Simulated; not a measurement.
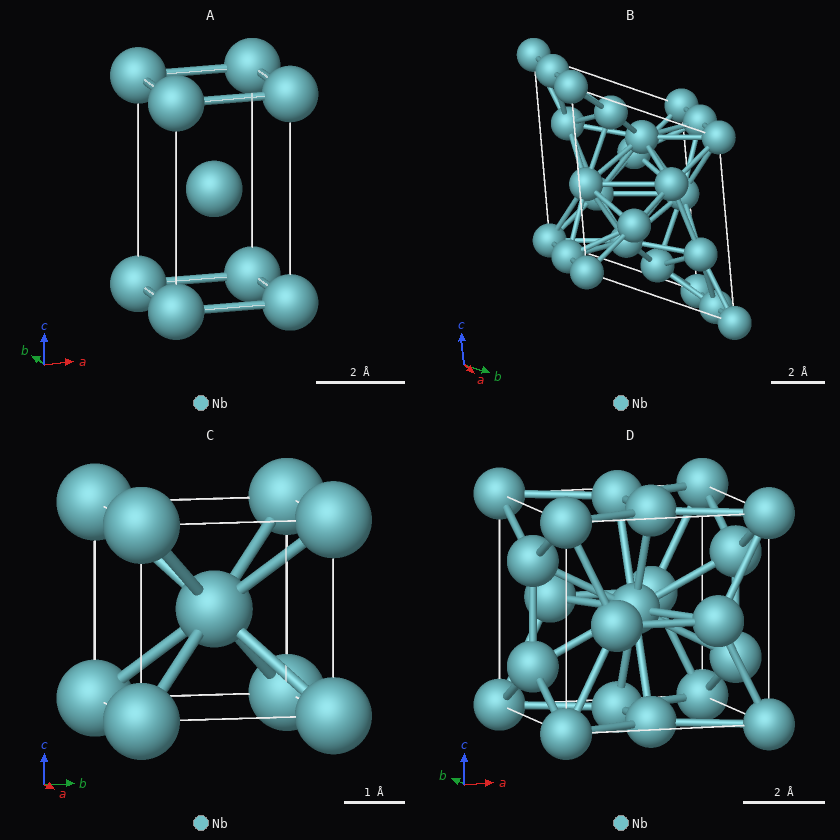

Four structures of Nb, each relaxed to rest (conventional cells in solid outline, small ones repeated, each panel with its own scale). Method: DFT PBE, scalar-relativistic, plane waves, PAW, without spin polarisation.

### Give the type and space group of each panel.

A: 2 atoms a cell on a body-centred tetragonal lattice, I4/mmm; B: 12 atoms a cell on a primitive triclinic lattice, P-1; C: body-centred cubic (W type), Im-3m; D: β-tungsten (A15) type, Pm-3n.

### Which of these is lowest in energy, and how far above it do the others lie?

C, then D (+104 meV/atom), A (+143 meV/atom) and B (+175 meV/atom), energies at zero smearing.

### Collect the results in a table.

| panel | structure | E − E(lowest) (meV/atom) | volume (Å³/atom) | gap (eV) |
| --- | --- | --- | --- | --- |
| C | Im-3m | 0 | 18.1 | metal |
| D | Pm-3n | 104 | 18.6 | metal |
| A | I4/mmm | 143 | 18.5 | metal |
| B | P-1 | 175 | 18.7 | metal |

### The same structures were relaxed again with PBEsol. Does the order change?

No, every level gives the same order.

| panel | PBE (meV/atom) | PBEsol (meV/atom) |
| --- | --- | --- |
| C | 0 | 0 |
| D | 104 | 120 |
| A | 143 | 157 |
| B | 175 | 191 |

Some of these may be structure types tried for this composition rather than known phases, and the most stable form need not be among them. Gaps are taken on the k-mesh, the band path or extra points of each run.

Wall times: PBEsol single point, 6.4 s on one thread; PBE cell relaxation (4 runs), 5.4 s to 5.7 min each on 1 to 4 threads; PBEsol cell relaxation (3 runs), 74 s to 6.4 min each on 1 to 4 threads. The processor wasn't recorded. Each time covers all that its run computed. The program was a development build.
